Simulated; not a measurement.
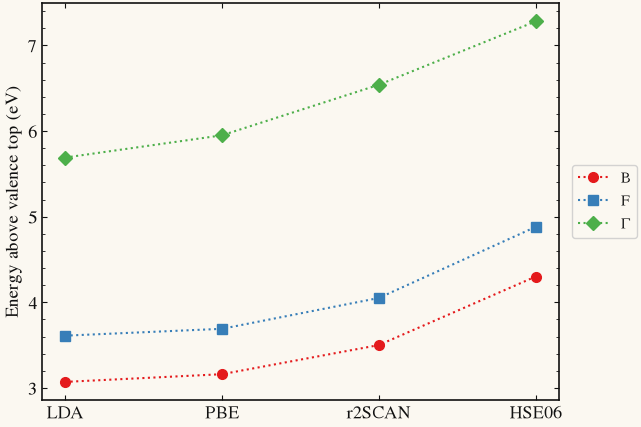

Lowest conduction level at each named k point, counted from the valence-band top at B, by several methods on one cell of CsO3I, space group R3m, 5 atoms in the primitive cell, relaxed with r2SCAN; a = 6.629 Å, c = 8.121 Å (hexagonal axes). All runs are without spin-orbit coupling and carry no moments. In reduced coordinates of the cell that was run, B is (0.5, 0.5, 0.5) and F is (0.5, 0.5, 0).

| method | program | B (eV) | F (eV) | Γ (eV) |
| --- | --- | --- | --- | --- |
| LDA | unnamed code | 3.07 | 3.61 | 5.69 |
| PBE | unnamed code | 3.16 | 3.69 | 5.95 |
| r2SCAN | unnamed code | 3.50 | 4.05 | 6.54 |
| HSE06 | unnamed code | 4.30 | 4.88 | 7.28 |

> Estimate the PBE0 values. It was run as: PBE0, built-in PAW set, 4×4×4 k mesh, 420 eV cutoff, fixed occupations.

PBE0 keeps the long-range exact exchange that HSE06 screens off, so it lies above HSE06, here by 0.73 eV at B. PBE0 gives 5.03 eV at B, 5.62 eV at F and 8.01 eV at Γ, which is +1.87 eV from PBE at B.

> Does PBE0 shift these levels rigidly from PBE?

The shifts are +1.87 eV at B, +1.93 eV at F and +2.06 eV at Γ, and at points that aren't plotted +2.01 eV (L): over the named points that both runs hold, a spread of 0.19 eV on a mean of 1.97 eV, so one shift describes them well.

> How do the methods rank at B?

From low to high: LDA 3.07, PBE 3.16, r2SCAN 3.50, HSE06 4.30, PBE0 5.03 eV.

Settings. LDA: built-in PAW set, 6×6×6 k mesh, 420 eV cutoff, fixed occupations. PBE: built-in PAW set, 6×6×6 k mesh, 420 eV cutoff, Fermi-Dirac smearing of 0.02 eV. r2SCAN: built-in PAW set, 6×6×6 k mesh, 500 eV cutoff, fixed occupations. HSE06: built-in PAW set, 4×4×4 k mesh, 420 eV cutoff, fixed occupations.

These are five of the 7 methods that were run on this cell. Spin-orbit coupling is left out, which matters for I. LDA, r2SCAN, HSE06 and PBE0: the PAW data sets were made with another functional. LDA, GGA and most meta-GGA functionals understate gaps. In reduced coordinates of the cell that was run, L is (0.5, 0, 0).
